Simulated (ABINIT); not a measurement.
# MgTe (F-43m) in ABINIT: settings compared

One crystal, MgTe, is run at these levels: PBE, HSE06; tasks: single point.

Program: ABINIT 10.8.3 (patched build). These are calculated values, not measurements. Logs are shortened: lines on timing, memory, paths and dates and some standing lists are left out, and cuts for length are marked. The log counts tension as positive stress, the text compression.

**1. The structure**

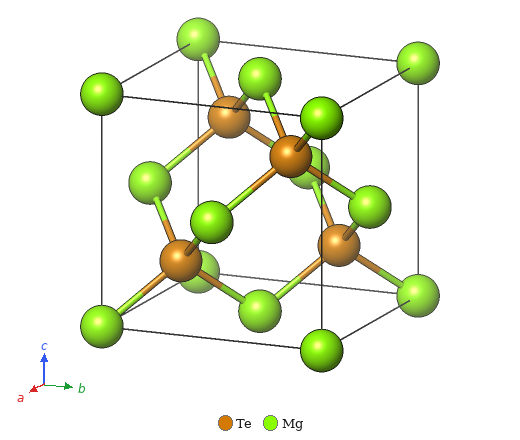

The structure, seen slightly off an axis (tellurium orange, magnesium green).

The cell comes from a database or a generator and needn't be the stable form of this composition.

**2. Single point, PBE**

Input file run.abi:

```
# Pseudopotentials
pp_dirpath "./"
pseudos "52_Te_16_2.3_2.3_pbe_n_v1.0.psp8, 12_Mg_10_1.9_2.0_pbe_v1.0.psp8"

# Structure
acell 3*1.0
rprim
     0.0000000000     6.1075926123     6.1075926123
     6.1075926123     0.0000000000     6.1075926123
     6.1075926123     6.1075926123     0.0000000000
ntypat 2
znucl 52 12
natom 2
typat 1 2
xred
     0.2500000000     0.2500000000     0.2500000000
     0.0000000000     0.0000000000     0.0000000000

# Plane-wave basis
ecut 707.496042 eV

# k points
kptopt 1
ngkpt 6 6 6
nshiftk 1
shiftk 0.0 0.0 0.0

# Exchange and correlation
ixc 11

# Bands and occupations
nband 15
occopt 1

# SCF cycle
nstep 100
tolvrs 1.0e-10
diemac 6.0

# Output
iomode 3
prtwf 0
prtden 0
prteig 0
prtebands 0
enunit 2
```

Potentials or basis: SPMS NC PBE v1.0.

On the command line:

```console
$ mpirun --bind-to none -np 8 abinit run.abi > log 2>&1
```

run.abo:

```text
.Version 10.8.3 of ABINIT
 Symmetries : space group F-4 3 m (#216); Bravais cF (face-center cubic)
================================================================================
 Values of the parameters that define the memory need of the present run
     intxc =       0    ionmov =       0      iscf =       7    lmnmax =       6
     lnmax =       6     mgfft =      40  mpssoang =       3    mqgrid =    3001
     natom =       2  nloc_mem =       1    nspden =       1   nspinor =       1
    nsppol =       1      nsym =      24    n1xccc =    2501    ntypat =       2
    occopt =       1   xclevel =       2
       mpw =        2899          nfft =       64000          nkpt =          16
================================================================================
================================================================================

--------------------------------------------------------------------------------
------------- Echo of variables that govern the present computation ------------
--------------------------------------------------------------------------------
 -outvars: echo values of preprocessed input variables --------
            acell      1.0000000000E+00  1.0000000000E+00  1.0000000000E+00 Bohr
              amu      1.27600000E+02  2.43050000E+01
           diemac      6.00000000E+00
             ecut      2.60000000E+01 Hartree
           enunit           2
              ixc          11
         kptrlatt        6    0    0      0    6    0      0    0    6
          kptrlen      5.18246418E+01
            natom           2
            nband          15
            ngfft          40      40      40
             nkpt          16
            nstep         100
             nsym          24
           ntypat           2
           prtden           0
        prtebands           0
           prteig           0
            prtwf           0
            rprim      0.0000000000E+00  6.1075926123E+00  6.1075926123E+00
                       6.1075926123E+00  0.0000000000E+00  6.1075926123E+00
                       6.1075926123E+00  6.1075926123E+00  0.0000000000E+00
          spgroup         216
           tolvrs      1.00000000E-10
            typat      1  2
           xangst      1.6159994109E+00  1.6159994109E+00  1.6159994109E+00
                       0.0000000000E+00  0.0000000000E+00  0.0000000000E+00
            xcart      3.0537963061E+00  3.0537963061E+00  3.0537963061E+00
                       0.0000000000E+00  0.0000000000E+00  0.0000000000E+00
             xred      2.5000000000E-01  2.5000000000E-01  2.5000000000E-01
                       0.0000000000E+00  0.0000000000E+00  0.0000000000E+00
            znucl       52.00000   12.00000

================================================================================

 chkinp: Checking input parameters for consistency.

[... 101 lines left out ...]
================================================================================

 ----iterations are completed or convergence reached----

 Mean square residual over all n,k,spin=   15.155E-09; max=  36.344E-07
 reduced coordinates (array xred) for    2 atoms
       0.250000000000      0.250000000000      0.250000000000
       0.000000000000      0.000000000000      0.000000000000
 rms dE/dt=  2.9750E-30; max dE/dt=  4.2073E-30; dE/dt below (all hartree)
    1       0.000000000000      0.000000000000      0.000000000000
    2       0.000000000000      0.000000000000     -0.000000000000

 cartesian coordinates (angstrom) at end:
    1      1.61599941085803     1.61599941085803     1.61599941085803
    2      0.00000000000000     0.00000000000000     0.00000000000000

 cartesian forces (hartree/bohr) at end:
    1     -0.00000000000000    -0.00000000000000     0.00000000000000
    2      0.00000000000000     0.00000000000000    -0.00000000000000
 frms,max,avg= 3.2976520E-31 5.1664278E-31   0.000E+00  0.000E+00  0.000E+00 h/b

 cartesian forces (eV/Angstrom) at end:
    1     -0.00000000000000    -0.00000000000000     0.00000000000000
    2      0.00000000000000     0.00000000000000    -0.00000000000000
 frms,max,avg= 1.6957208E-29 2.6566840E-29   0.000E+00  0.000E+00  0.000E+00 e/A
 length scales=  1.000000000000  1.000000000000  1.000000000000 bohr
              =  0.529177210544  0.529177210544  0.529177210544 angstroms
 Fermi (or HOMO) energy (hartree) =   0.08598   Average Vxc (hartree)=  -0.30530
 Eigenvalues (hartree) for nkpt=  16  k points:
 kpt#   1, nband= 15, wtk=  0.00463, kpt=  0.0000  0.0000  0.0000 (reduced coord)
  -2.67550   -1.45349   -1.45349   -1.45349   -1.20534   -1.20534   -1.20534   -1.20504
  -1.20504   -0.28840    0.08598    0.08598    0.08598    0.17421    0.28706
 prteigrs : prtvol=0 or 1, do not print more k-points.

 Fermi (or HOMO) energy (eV) =   2.33960   Average Vxc (eV)=  -8.30757
 Eigenvalues (   eV  ) for nkpt=  16  k points:
 kpt#   1, nband= 15, wtk=  0.00463, kpt=  0.0000  0.0000  0.0000 (reduced coord)
 -72.80400  -39.55146  -39.55146  -39.55146  -32.79901  -32.79901  -32.79901  -32.79090
 -32.79090   -7.84777    2.33960    2.33960    2.33960    4.74056    7.81124
 prteigrs : prtvol=0 or 1, do not print more k-points.

--- !EnergyTerms
iteration_state     : {dtset: 1, }
comment             : Components of total free energy in Hartree
kinetic             :  7.47308484186067E+01
hartree             :  4.83779617513113E+01
xc                  : -2.92809747207093E+01
Ewald energy        : -7.73148492660427E+01
psp_core            :  2.31983091569451E+00
local_psp           : -1.52094708533877E+02
non_local_psp       : -2.22639039678463E+01
total_energy        : -1.55525795402863E+02
total_energy_eV     : -4.23207248992071E+03
band_energy         : -2.64709489649207E+01
...

 Cartesian components of stress tensor (hartree/bohr^3)
  sigma(1 1)= -2.16359725E-05  sigma(3 2)=  0.00000000E+00
  sigma(2 2)= -2.16359725E-05  sigma(3 1)=  0.00000000E+00
  sigma(3 3)= -2.16359725E-05  sigma(2 1)=  0.00000000E+00

-Cartesian components of stress tensor (GPa)         [Pressure=  6.3655E-01 GPa]
- sigma(1 1)= -6.36552289E-01  sigma(3 2)=  0.00000000E+00
- sigma(2 2)= -6.36552289E-01  sigma(3 1)=  0.00000000E+00
- sigma(3 3)= -6.36552289E-01  sigma(2 1)=  0.00000000E+00

== END DATASET(S) ==============================================================
================================================================================

 -outvars: echo values of variables after computation  --------
            acell      1.0000000000E+00  1.0000000000E+00  1.0000000000E+00 Bohr
           etotal     -1.5552579540E+02
            fcart     -1.7221425970E-31 -1.7221425970E-31  5.1664277911E-31
                       1.7221425970E-31  1.7221425970E-31 -5.1664277911E-31
            rprim      0.0000000000E+00  6.1075926123E+00  6.1075926123E+00
                       6.1075926123E+00  0.0000000000E+00  6.1075926123E+00
                       6.1075926123E+00  6.1075926123E+00  0.0000000000E+00
           strten     -2.1635972548E-05 -2.1635972548E-05 -2.1635972548E-05
                       0.0000000000E+00  0.0000000000E+00  0.0000000000E+00
           xangst      1.6159994109E+00  1.6159994109E+00  1.6159994109E+00
                       0.0000000000E+00  0.0000000000E+00  0.0000000000E+00
             xred      2.5000000000E-01  2.5000000000E-01  2.5000000000E-01
                       0.0000000000E+00  0.0000000000E+00  0.0000000000E+00
 Calculation completed.
```

Run time: 3.5 s. Hardware: 8 MPI ranks of AMD EPYC 7R43 (Zen 3), shared host; peak memory 0.56 GiB.

What came out:

```yaml
Free_energy: -4232.0725 eV
Pressure: 0.6 GPa
Band_gap_on_the_k_mesh: 2.40 eV, direct
Valence_electrons_inside_the_program's_atomic_spheres: Te 12.00; Mg 8.28
```

Levels at points of the mesh, in eV from the valence-band top:
```tsv
k point	band 10	band 11	band 12	band 13	band 14	band 15
(0.00, 0.00, 0.00)	-10.19	0.00	0.00	0.00	2.40	5.47
(0.50, 0.00, 0.00)	-9.60	-3.20	-0.42	-0.42	3.21	5.53
(0.50, 0.50, 0.00)	-9.40	-3.04	-1.17	-1.17	2.85	3.54
```

Caveat: spin-orbit coupling is left out, which moves the levels of the heavy elements. A k mesh can miss the band edges.

**3. Single point, HSE06**

run.abi, as its differences from that of step 2:

```diff
@@ -28,3 +28,3 @@
 # Exchange and correlation
-ixc 11
+ixc -428
 
@@ -35,5 +35,5 @@
 # SCF cycle
-nstep 100
-tolvrs 1.0e-10
+nstep 60
 diemac 6.0
+toldfe 1.0e-7
```

Potentials or basis: SPMS NC PBE v1.0.

On the command line:

```console
$ mpirun --bind-to none -np 8 abinit run.abi > log 2>&1
```

It took 46 min on 8 MPI ranks of AMD EPYC 7R43 (Zen 3), shared host; peak memory 1.7 GiB.

It converged, with:

| Item | Value |
| --- | --- |
| Free energy | -4223.7675 eV |
| Pressure | -0.6 GPa |
| Band gap on the k mesh | 3.29 eV, direct |
| Valence electrons inside the program's atomic spheres | Te 12.03; Mg 8.26 |

Levels at points of the mesh, in eV from the valence-band top:
| k point | band 9 | band 10 | band 11 | band 12 | band 13 | band 14 | band 15 |
| --- | --- | --- | --- | --- | --- | --- | --- |
| (0.00, 0.00, 0.00) | -35.25 | -11.09 | 0.00 | 0.00 | 0.00 | 3.29 | 6.62 |
| (0.50, 0.00, 0.00) | -35.25 | -10.43 | -3.41 | -0.43 | -0.43 | 4.18 | 6.63 |
| (0.50, 0.50, 0.00) | -35.25 | -10.20 | -3.22 | -1.24 | -1.24 | 3.70 | 4.52 |

Caveat: Libxc's HSE differs a little from that of other programs; the potentials were made for another functional, which shifts forces and pressure; spin-orbit coupling is left out, which moves the levels of the heavy elements.
